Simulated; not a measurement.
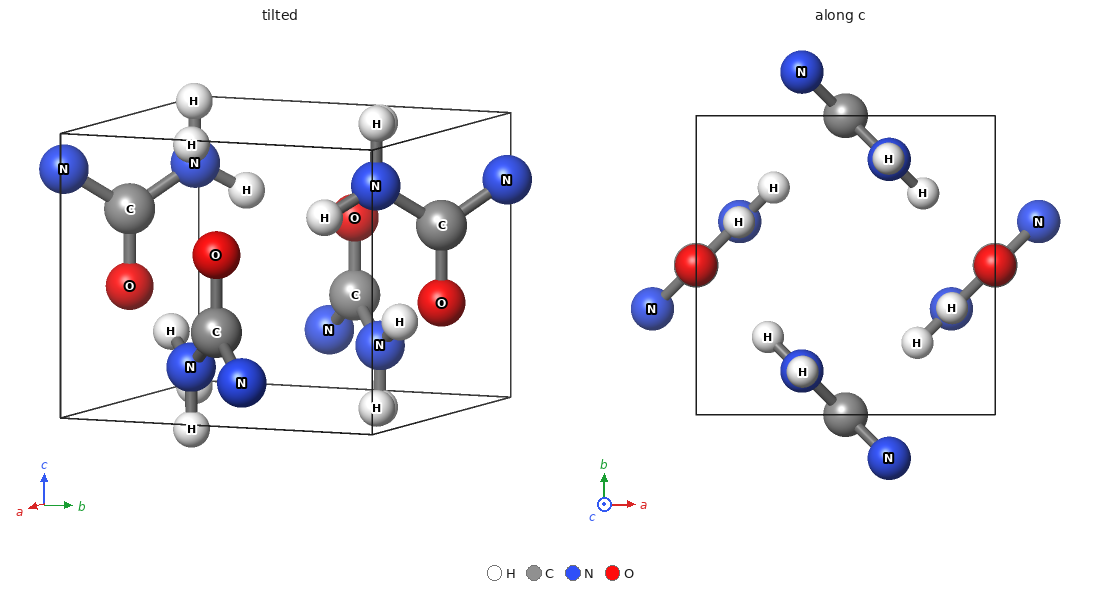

The structure above is drawn in ball-and-stick style and viewed slightly off an axis and along the c axis. The conventional unit cell is drawn as a box. Some atoms of the next cells are drawn as well.

Counted as bonded: C–N up to 1.71 Å, C–O up to 1.65 Å, H–N up to 1.32 Å (cut-off distances).

The composition is H₄CN₂O.

**What does the coordination shell of O look like?**

One C.

**Give the coordination environment of H.**

One N.

**What extended units do the bonds make?**

The bonds build separate H4CN2O groups.

The model was built from a measured structure from the Crystallography Open Database. The atoms were relaxed in a fixed cell with DFT, PBE, plane-wave PAW, scalar-relativistic.

Timing: the run behind this (16 atoms in its input) needed 29 s of wall time on one thread (processor not recorded). The program was a development build.
